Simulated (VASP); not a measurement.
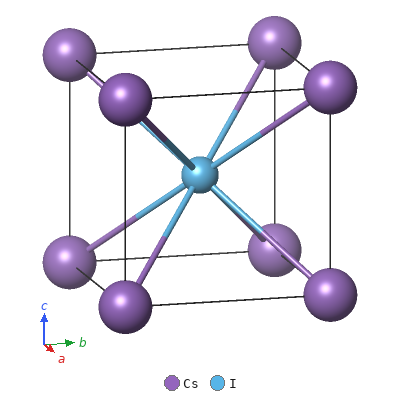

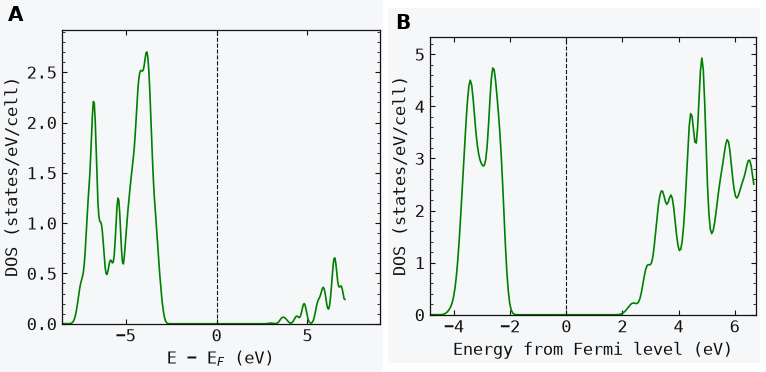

The first picture shows a structure, the second two computed total densities of states of different materials (energies from the Fermi level, put mid-gap where there is a gap; curves built from the levels of the k mesh are broadened by Gaussians of 0.3 to 0.4 eV). The structure was calculated with DFT, r2SCAN, plane waves, PAW (VASP 6.6.1).

**Which plot belongs to the structure shown?**

B. The structure is CsI, space group Pm-3m (No. 221), 2 atoms in the cell, hydrostatic strain −5.6%, and the calculation gives a gap of 4.3 eV. The other plot: A is MgO, space group Fm-3m, 2 atoms in the cell, rocksalt type, hydrostatic strain −1.0% (r2SCAN, gap 6.0 eV).

Timing: of two timed runs behind this (r2SCAN single point; inputs of 2 atoms), the shorter needed 31 s of wall time and the longer 57 s, on one MPI rank of Intel Xeon Platinum 8488C. The hosts were shared with other jobs, which can slow a run.
